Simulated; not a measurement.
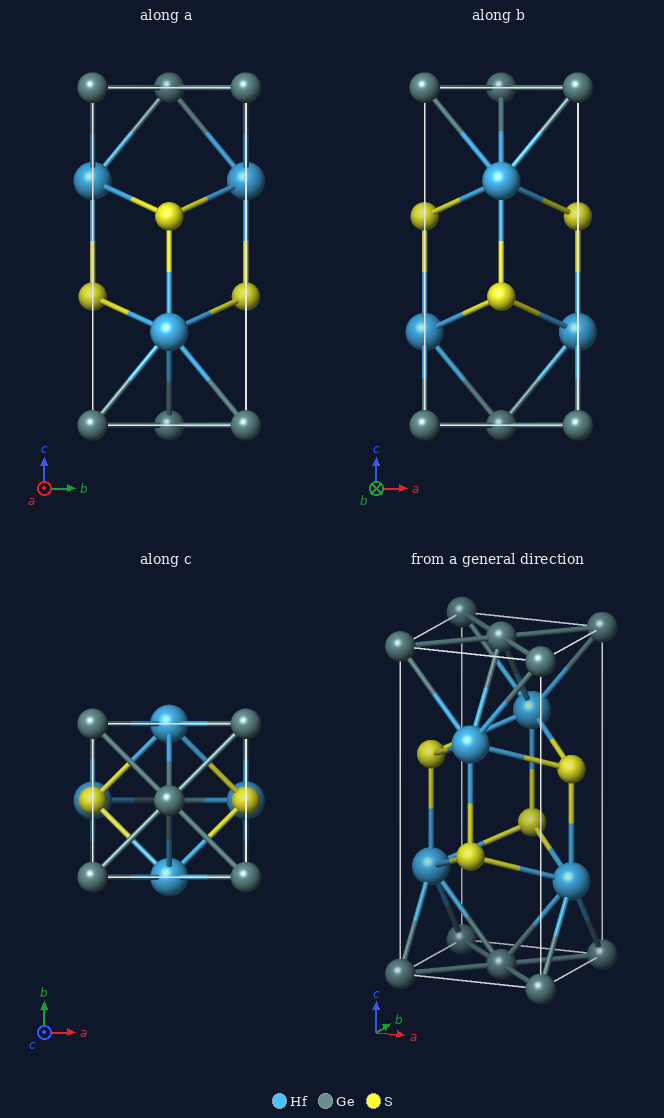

Shown here is a ball-and-stick view of the crystal, taken along the a axis, along the b axis, along the c axis and from a general direction. The frame is the conventional unit cell; atoms at its boundary are shown with their periodic copies.

Unit-cell dimensions: a = 3.520 Å, b = 3.520 Å, c = 7.758 Å, α = 90.00°, β = 90.00°, γ = 90.00°.

Find the formula by counting the atoms in the cell.

HfGeS. The cell holds 2 Hf, 2 Ge, 2 S, counting shared atoms by their share.

What is the Hermann-Mauguin symbol of the space group?

P4/nmm (No. 129), with Hf on 2c, Ge on 2a and S on 2c.

To which structure type does it belong?

PbFCl type.

How far does the bonding extend?

The bonds build a three-dimensional framework.

The model was built from a structure as deposited in the Crystallography Open Database. It was relaxed at fixed volume with DFT PBE, scalar-relativistic, plane waves, PAW.

At this level of theory the cell isn't at rest (compressed, at 14 GPa), so its distances can differ from those at equilibrium, the more so the softer the solid.

Time and hardware: the PBE fixed-volume relaxation behind this (6 atoms in its input) needed 81 s of wall time on one thread (processor not recorded). The program was a development build.
